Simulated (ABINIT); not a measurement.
**Al: positron calculation (part 1 of 2)**

- system: Al (P-1, 1 atom in the cell)
- method: Kohn-Sham DFT of a periodic cell, PBEsol, JTH PAW PBE v2.0, no spin polarisation (ABINIT 10.8.3)

The structure derives from a Materials Project entry.

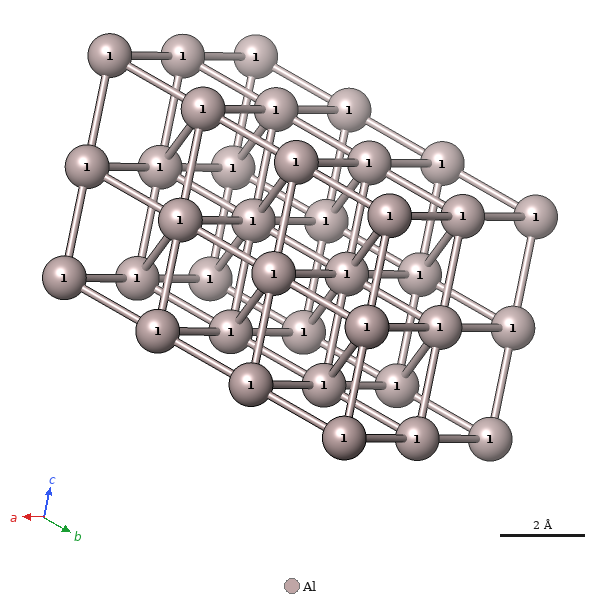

Figure 1. The input geometry (ball-and-stick view of the cell of the calculation, repeated 2 × 3 × 2, seen at an oblique angle; atoms are numbered from 1 in the order of the input). An atom can appear more than once, as a periodic image. Near neighbours in the periodic cell (some may lie outside the picture): Al has 8 Al at 2.65 to 2.82 Å.

### The input
```
ndtset 2

pp_dirpath "./"
pseudos "Al.GGA_PBE-JTH.xml"

acell 3*1.0 Angstrom
rprim
    -1.5759003900     1.6569236100     1.6579838500
     1.4794763400    -1.5976414500     1.5022776300
     1.6144548200     1.6361958800    -1.5987016800
ntypat 1
znucl 13
natom 1
typat 1
chkprim 0
chksymtnons 0
tolsym 1.0e-6
xred
            0.0            0.0            0.0

ecut 15.0
pawecutdg 30.0

ixc -116133

nstep 80

iomode 3
prteig 0
prtebands 0
prtwf 0

kptopt1 1
ngkpt1 8 8 8
nshiftk1 1
shiftk1 0.0 0.0 0.0
nband1 6
occopt1 3
tsmear1 0.00367493
tolvrs1 1.0e-10
prtden1 1

positron2 1
ixcpositron2 3
getden2 1
kptopt2 0
nkpt2 1
kpt2 0.0 0.0 0.0
nband2 1
occopt2 2
occ2 1.0
posocc2 1.0
toldfe2 1.0e-7
nline2 10
nnsclo2 2
optforces2 0
optstress2 0
prtden2 0
```

Machine: 1 thread of Arm Neoverse V1, 112 GiB of memory available, shared host.

Launched with:
```bash
abinit run.abi > log 2>&1
```

### The program's output
```
.Version 10.8.3 of ABINIT
 DATASET    1 : space group P-1 (#  2); Bravais aP (primitive triclinic)
================================================================================
 Values of the parameters that define the memory need for DATASET  1.
     intxc =       0    ionmov =       0      iscf =      17    lmnmax =       8
     lnmax =       4     mgfft =      20  mpssoang =       2    mqgrid =    3001
     natom =       1  nloc_mem =       2    nspden =       1   nspinor =       1
    nsppol =       1      nsym =       2    n1xccc =       1    ntypat =       1
    occopt =       3   xclevel =       2
       mpw =         312          nfft =        7200          nkpt =         260
 PAW method is used; the additional fine FFT grid is defined by:
   mgfftf=        30    nfftf =     24300
================================================================================
================================================================================

 DATASET    2 : space group P-1 (#  2); Bravais aP (primitive triclinic)
================================================================================
 Values of the parameters that define the memory need for DATASET  2.
     intxc =       0    ionmov =       0      iscf =      17    lmnmax =       8
     lnmax =       4     mgfft =      20  mpssoang =       2    mqgrid =    3001
     natom =       1  nloc_mem =       2    nspden =       1   nspinor =       1
    nsppol =       1      nsym =       2    n1xccc =       1    ntypat =       1
    occopt =       2   xclevel =       2
       mpw =         154          nfft =        7200          nkpt =           1
 PAW method is used; the additional fine FFT grid is defined by:
   mgfftf=        30    nfftf =     24300
================================================================================
================================================================================

--------------------------------------------------------------------------------
------------- Echo of variables that govern the present computation ------------
--------------------------------------------------------------------------------
 -outvars: echo values of preprocessed input variables --------
            acell      1.8897261259E+00  1.8897261259E+00  1.8897261259E+00 Bohr
              amu      2.69815390E+01
          chkprim           0
      chksymtnons           0
             ecut      1.50000000E+01 Hartree
           getden1          0
           getden2          1
                       outvar_i_n : Printing only first  50 k-points.
              ixc     -116133
      ixcpositron1          1
      ixcpositron2          3
           jdtset        1    2
                       outvar_i_n : Printing only first  50 k-points.
           kptopt1          1
           kptopt2          0
         kptrlatt        8    0    0      0    8    0      0    0    8
          kptrlen1     3.99926673E+01
          kptrlen2     3.00000000E+01
            natom           1
            nband1          6
            nband2          1
           ndtset           2
            ngfft          20      18      20
          ngfftdg          30      27      30
             nkpt1        260
             nkpt2          1
            nline1          4
            nline2         10
           nnsclo1          0
           nnsclo2          2
            nstep          80
             nsym           2
           ntypat           1
                       prtocc : prtvol=0, do not print more k-points.
           occopt1          3
           occopt2          2
        optforces1          2
        optforces2          0
        optstress1          1
        optstress2          0
        pawecutdg      3.00000000E+01 Hartree
         positron1          0
         positron2          1
           prtden1          1
           prtden2          0
        prtebands           0
           prteig           0
            prtwf           0
            rprim     -1.5759003900E+00  1.6569236100E+00  1.6579838500E+00
                       1.4794763400E+00 -1.5976414500E+00  1.5022776300E+00
                       1.6144548200E+00  1.6361958800E+00 -1.5987016800E+00
           shiftk1     0.00000000E+00  0.00000000E+00  0.00000000E+00
           shiftk2     5.00000000E-01  5.00000000E-01  5.00000000E-01
          spgroup           2
           toldfe1     0.00000000E+00 Hartree
           toldfe2     1.00000000E-07 Hartree
           tolsym      1.00000000E-06
           tolvrs1     1.00000000E-10
           tolvrs2     0.00000000E+00
           tsmear1     3.67493000E-03 Hartree
           tsmear2     1.00000000E-02 Hartree
            typat      1
           useylm           1
                       outvars : Printing only first  50 k-points.
            znucl       13.00000

================================================================================

 chkinp: Checking input parameters for consistency, jdtset=   1.

 chkinp: Checking input parameters for consistency, jdtset=   2.

================================================================================
== DATASET  1 ==================================================================

--- !DatasetInfo
iteration_state: {dtset: 1, }
dimensions: {natom: 1, nkpt: 260, mband: 6, nsppol: 1, nspinor: 1, nspden: 1, mpw: 312, }
cutoff_energies: {ecut:  15.0, pawecutdg:  30.0, }
electrons: {nelect:   3.00000000E+00, charge:   0.00000000E+00, occopt:   3.00000000E+00, tsmear:   3.67493000E-03, }
meta: {optdriver: 0, ionmov: 0, optcell: 0, iscf: 17, paral_kgb: 0, }
...

 Real(R)+Recip(G) space primitive vectors, cartesian coordinates (Bohr,Bohr^-1):
 R(1)= -2.9780201  3.1311318  3.1331354  G(1)=  0.0031644  0.1576919  0.1645858
 R(2)=  2.7958051 -3.0191048  2.8388933  G(2)=  0.1764911 -0.0051793  0.1729294
 R(3)=  3.0508775  3.0919621 -3.0211083  G(3)=  0.1691280  0.1586724  0.0021839
 Unit cell volume ucvol=  1.0848717E+02 bohr^3
 Angles (23,13,12)=  1.10774947E+02  1.08304896E+02  1.09449141E+02 degrees

 Coarse grid specifications (used for wave-functions):

 getcut: wavevector=  0.0000  0.0000  0.0000  ngfft=  20  18  20
         ecut(hartree)=     15.000   => boxcut(ratio)=   2.06961

 Fine grid specifications (used for densities):

 getcut: wavevector=  0.0000  0.0000  0.0000  ngfft=  30  27  30
         ecut(hartree)=     30.000   => boxcut(ratio)=   2.11104

--- Pseudopotential description ------------------------------------------------
- pspini: atom type   1  psp file is ./Al.GGA_PBE-JTH.xml
 Pseudopotential format is: paw10
 basis_size (lnmax)=  4 (lmn_size=  8), orbitals=   0   0   1   1
 Spheres core radius: rc_sph= 1.90363307
 Shapefunction is SIN type: shapef(r)=[sin(pi*r/rshp)/(pi*r/rshp)]**2
 Radius for shape functions =  1.60786206
 Compensation charge density is not taken into account in XC energy/potential

  -1.09563711E+01                                ecore*ucvol(ha*bohr**3)
--------------------------------------------------------------------------------

================================================================================

--- !BeginCycle
iteration_state: {dtset: 1, }
solver: {iscf: 17, nstep: 80, nline: 4, wfoptalg: 10, }
tolerances: {tolvrs: 1.00E-10, }
...

     iter   Etot(hartree)      deltaE(h)  residm     nres2
 ETOT  1  -2.0869196686973    -2.087E+00 3.507E-01 3.089E-01
 ETOT  2  -2.0994829843338    -1.256E-02 1.432E-02 3.373E-02
 ETOT  3  -2.0993376334055     1.454E-04 2.608E-03 1.596E-03
 ETOT  4  -2.0993275718387     1.006E-05 5.110E-04 2.721E-05
 ETOT  5  -2.0993275279316     4.391E-08 4.081E-04 2.588E-08
 ETOT  6  -2.0993275278714     6.020E-11 3.377E-04 2.904E-09
 ETOT  7  -2.0993275278753    -3.881E-12 2.144E-04 3.782E-11

 At SCF step    7       nres2   =  3.78E-11 < tolvrs=  1.00E-10 =>converged.

 Cartesian components of stress tensor (hartree/bohr^3)
  sigma(1 1)= -2.83813673E-05  sigma(3 2)=  2.97250067E-05
  sigma(2 2)= -2.03377484E-04  sigma(3 1)= -1.19378152E-04
  sigma(3 3)= -1.03702975E-04  sigma(2 1)=  4.60441985E-05

--- !ResultsGS
iteration_state: {dtset: 1, }
comment   : Summary of ground state results
lattice_vectors:
- [ -2.9780201,   3.1311318,   3.1331354, ]
- [  2.7958051,  -3.0191048,   2.8388933, ]
- [  3.0508775,   3.0919621,  -3.0211083, ]
lattice_lengths: [   5.33752,    4.99908,    5.29105, ]
lattice_angles: [110.775, 108.305, 109.449, ] # degrees, (23, 13, 12)
lattice_volume:   1.0848717E+02
convergence: {deltae: -3.881E-12, res2:  3.782E-11, residm:  2.144E-04, diffor: null, }
etotal    :  -2.09932753E+00
entropy   :   0.00000000E+00
fermie    :   3.34667986E-01
cartesian_stress_tensor: # hartree/bohr^3
- [ -2.83813673E-05,   4.60441985E-05,  -1.19378152E-04, ]
- [  4.60441985E-05,  -2.03377484E-04,   2.97250067E-05, ]
- [ -1.19378152E-04,   2.97250067E-05,  -1.03702975E-04, ]
pressure_GPa:   3.2899E+00
xred      :
- [  0.0000E+00,   0.0000E+00,   0.0000E+00, Al]
cartesian_forces: # hartree/bohr
- [ -0.00000000E+00,  -0.00000000E+00,  -0.00000000E+00, ]
force_length_stats: {min:   0.00000000E+00, max:   0.00000000E+00, mean:   0.00000000E+00, }
...

 Integrated electronic density in atomic spheres:
 ------------------------------------------------
 Atom  Sphere_radius  Integrated_density
    1        1.90363          0.75880642

================================================================================

 ----iterations are completed or convergence reached----

 Mean square residual over all n,k,spin=   24.343E-08; max=  21.443E-05
 reduced coordinates (array xred) for    1 atoms
       0.000000000000      0.000000000000      0.000000000000
 rms dE/dt=  0.0000E+00; max dE/dt=  0.0000E+00; dE/dt below (all hartree)
    1       0.000000000000      0.000000000000      0.000000000000

 cartesian coordinates (angstrom) at end:
    1      0.00000000000000     0.00000000000000     0.00000000000000

 cartesian forces (hartree/bohr) at end:
    1     -0.00000000000000    -0.00000000000000    -0.00000000000000
 frms,max,avg= 0.0000000E+00 0.0000000E+00   0.000E+00  0.000E+00  0.000E+00 h/b
```

The ABINIT run behind this needed 8.7 s of wall time on one thread of Arm Neoverse V1. The machine was shared with other jobs, which can slow a run.
